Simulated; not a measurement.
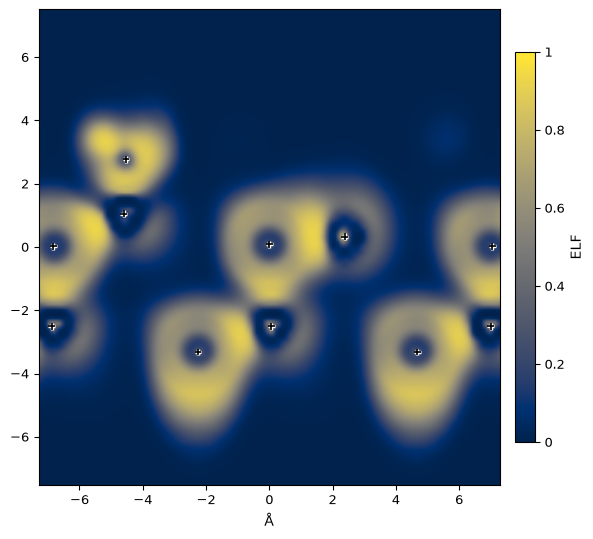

The electron localisation function on a plane through atoms (crosses mark nuclei in the plane).

Computed with DFT PBE+D3(BJ), scalar-relativistic, plane waves, PAW.

Candidates:
A. Al$_{4}$As$_{4}$HO (slab), a = 8.01 Å, b = 8.01 Å, c = 23.77 Å, α = 90.00°, β = 90.00°, γ = 120.00°. Relaxed with some atoms or directions held in place (force components of up to 0.3 eV/Å remain).
B. AlAs (slab), a = 8.01 Å, b = 8.01 Å, c = 20.09 Å, α = 90.00°, β = 90.00°, γ = 120.00°. Relaxed with some atoms or directions held in place (force components of up to 0.7 eV/Å remain).

Which system is this?

Answer. Candidate A: Al$_{4}$As$_{4}$HO on the (110) plane of the calculation cell, a cut from vacuum to vacuum, which holds As, Al and O. Al–O (1.72 Å): the ELF peaks at about 0.85 in the valence shell of O, 0.6 Å from its nucleus, and is about 0.80 at the midpoint. Al–As (2.40 Å): the ELF peaks at about 0.90 between the atoms.

Of two timed runs behind this (PBE+D3(BJ) relaxation; inputs of 16 to 20 atoms), the shorter took 18 s of wall time and the longer 5.7 min, on 4 threads of Arm Neoverse V1 or Arm Neoverse V2. The hosts were shared with other jobs. The program was a development build.
